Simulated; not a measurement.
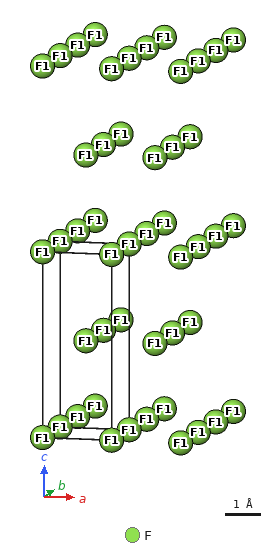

This is a symmetric starting cell of F (made from another compound by putting F in place of I). The picture is a ball-and-stick view of the conventional cell (2 times the calculation's cell), repeated 2 × 3 × 2 with one cell outlined, seen slightly off an axis. Lengths and directions refer to the drawn axes.

These are results of DFT PBEsol, scalar-relativistic, plane waves, PAW, not measurements. Set-up: plane-wave cutoff 420 eV; k-point mesh 30 × 30 × 30; occupations gaussian; smearing width 0.1 eV; no spin polarisation.

Change: The cell is strained by +0.5 % along c and −5.5 % across it (volume −10.3 %), the atoms keeping their fractional coordinates. No relaxation follows. The starting cell wasn't computed here and needn't be at equilibrium, so the pressure needn't be due to the change alone.

Input
```yaml
crystal:
  lattice:
    - [-0.9871295103, 0.9871295103, 2.7681170782]
    - [0.9871295103, -0.9871295103, 2.7681170782]
    - [0.9871295103, 0.9871295103, -2.7681170782]
  atoms:
    - { symbol: F, position: [0.0, 0.0, 0.0] }
basis:
  ecutwfc: 420
kpoints:
  mp_grid: { grid: [30, 30, 30] }
hamiltonian:
  xc: pbesol
scf:
  occupations: { method: gaussian, width: 0.1 }
output:
  forces: true
  stress: true
  eigenvalues: true
```

Run as
```bash
dft run input.yaml --threads 1 --pin off --max-ram 1331MiB --backend cpu --events-out ev --progress --plain --runs-dir out
```

Question: What is the effect?

Answer: The pressure is −2.1 GPa (not all of it need come from the change, since the unchanged cell can be under pressure at this level too). The principal stresses (compression positive) are 2.2 GPa along c and −4.3 GPa across it. All forces vanish by symmetry. The space group stays I4/mmm (No. 139).

The changed structure in the same view:

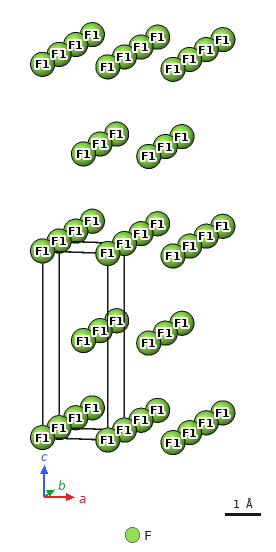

Limits of the set-up: an odd number of electrons was run without spin polarisation, which fails if the electron would localise.

Cost: the PBEsol single point behind this took 25 s (wall time) on one thread (processor not recorded). The program was a development build.
